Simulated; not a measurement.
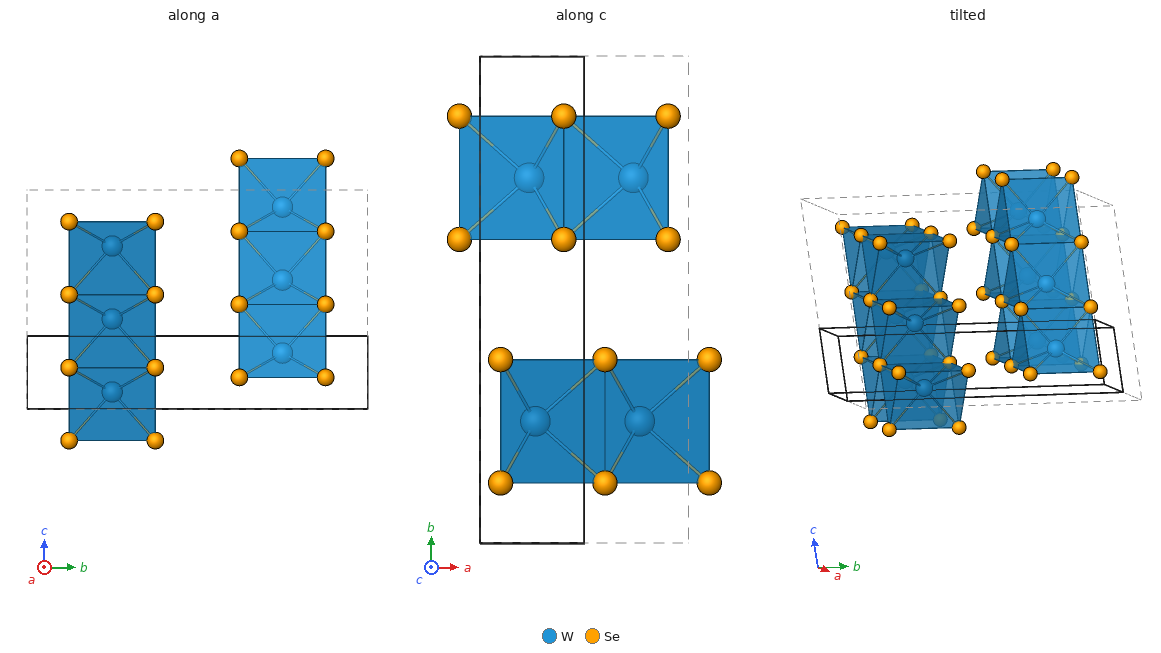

View along the a axis, along the c axis and slightly off an axis, drawn as a polyhedral model. The solid box is one conventional unit cell, and 2×1×3 cells are shown. Some atoms of the next cells are drawn as well. Cell: a = 3.271 Å, b = 13.221 Å, c = 3.271 Å, α = 90.00°, β = 120.00°, γ = 90.00°.

Description:

- It has the composition WSe2.
- The symmetry is that of P2_1/m (No. 11), on a primitive monoclinic lattice.
- The cell has 6 atoms, namely 2 W, 4 Se.
- The polyhedra are WSe6 trigonal prisms; they share edges.
- The coordination shell of W holds six Se in a trigonal prismatic arrangement at about 2.5 Å. Each Se has three W in a trigonal pyramidal arrangement at about 2.5 Å. Not all metal-metal contacts are counted.
- The bonds build WSe2 layers parallel to (010).

The initial geometry was a structure as deposited in the Crystallography Open Database. The cell was then strained or its atoms displaced on purpose. It went into a calculation with the program.

The PBEsol single point behind this (6 atoms in its input) took 34 s on 2 threads of Arm Neoverse V1, with a peak memory of 0.88 GiB. Launch command: `dft run input.yaml --threads 2 --pin off --max-ram 5120MiB --backend cpu --events-out ev --progress --plain --runs-dir out`. The host was shared with other jobs. The program was a development build.
